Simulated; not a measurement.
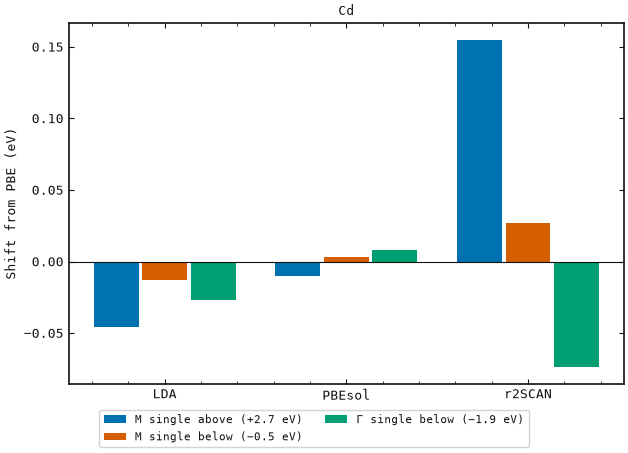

Levels near the Fermi level of Cd, space group P6_3/mmc, 4 atoms in the cell (a = 3.093 Å, c = 10.431 Å (hexagonal axes)), a metal, by four methods on one cell, as shifts from PBE. Each level is counted from the Fermi level of its run and named by k point, degeneracy (spin aside) and side; the legend gives its PBE energy.

Q: Which method departs most from PBE, and how?

A: r2SCAN: it moves M single above by +0.15 eV, M single below by +0.03 eV and Γ single below by −0.07 eV. At these levels the other methods stay within 0.05 eV of PBE.

```
method  M single above (eV)  M single below (eV)  Γ single below (eV)
   LDA                 2.63                −0.50                −1.97
   PBE                 2.68                −0.49                −1.95
PBEsol                 2.67                −0.49                −1.94
r2SCAN                 2.83                −0.46                −2.02
```

Settings. LDA: all-electron LAPW, 10×10×3 k mesh, Fermi-Dirac smearing of 0.05 eV. PBE: all-electron LAPW, 10×10×3 k mesh, Fermi-Dirac smearing of 0.05 eV. PBEsol: all-electron LAPW, 10×10×3 k mesh, Fermi-Dirac smearing of 0.05 eV. r2SCAN: all-electron LAPW, 10×10×3 k mesh, Fermi-Dirac smearing of 0.05 eV. No run carries moments or holds spin-orbit coupling.

The Fermi levels are those of this mesh and smearing.

Wall-clock times with 4 atoms in the input: PBE band structure, 24 s; LDA band structure, 25 s; PBEsol band structure, 25 s; r2SCAN band structure, 29 s. They ran on 2 threads of Arm Neoverse V1. Launch command: `dft run input.yaml --threads 2 --pin off --max-ram 8192MiB --backend cpu --events-out ev --progress --plain --runs-dir out`. This isn't a like-for-like benchmark. The hosts were shared, and the program was a development build.
